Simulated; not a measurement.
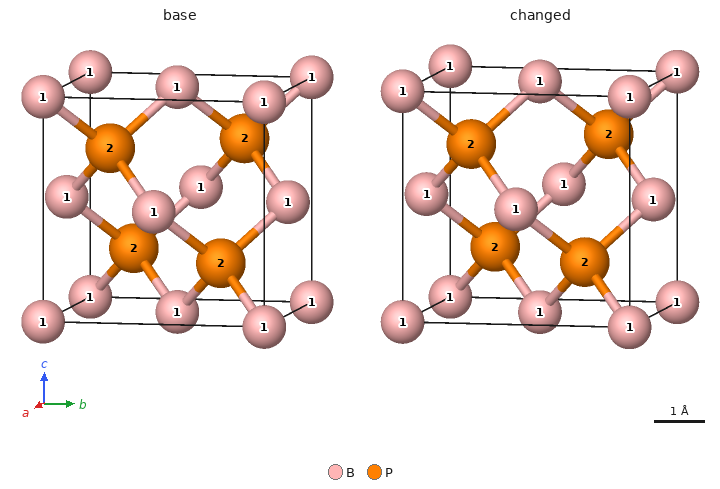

Left: a symmetric starting cell of BP. Right: the same structure after one change, at the same scale. Style: ball-and-stick. Shown: the conventional cell (4 times the calculation's cell), slightly off an axis. Lengths and directions refer to the drawn axes.

All numbers below come from DFT PBE, scalar-relativistic, plane waves, PAW. Settings: plane-wave cutoff 420 eV; k-point mesh 10 × 10 × 10; occupations gaussian; smearing width 0.02 eV; no spin polarisation.

**What was changed?**

The cell is strained by +1.1 % along a and +2.6 % across it (volume +6.4 %), the atoms keeping their fractional coordinates. No relaxation follows. The starting cell wasn't computed here and needn't be at equilibrium, so the pressure needn't be due to the change alone.

**What does the change do?**

Near-neighbour distances before and after: B–P 1.965 → 2.006 Å. The space group (tolerance 0.01 Å) goes from F-43m (No. 216) to I-4m2 (No. 119). The pressure is −8.1 GPa (not all of it need come from the change, since the unchanged cell can be under pressure at this level too). The principal stresses (compression positive) are −5.6 GPa along a and −9.3 GPa across it. All forces vanish by symmetry.

The PBE single point behind this (2 atoms in its input) took 2.8 s of wall time on one thread (processor not recorded). Launch command: `dft run input.yaml --threads 1 --pin off --max-ram 1331MiB --backend cpu --events-out ev --progress --plain --runs-dir out`. The program was a development build.
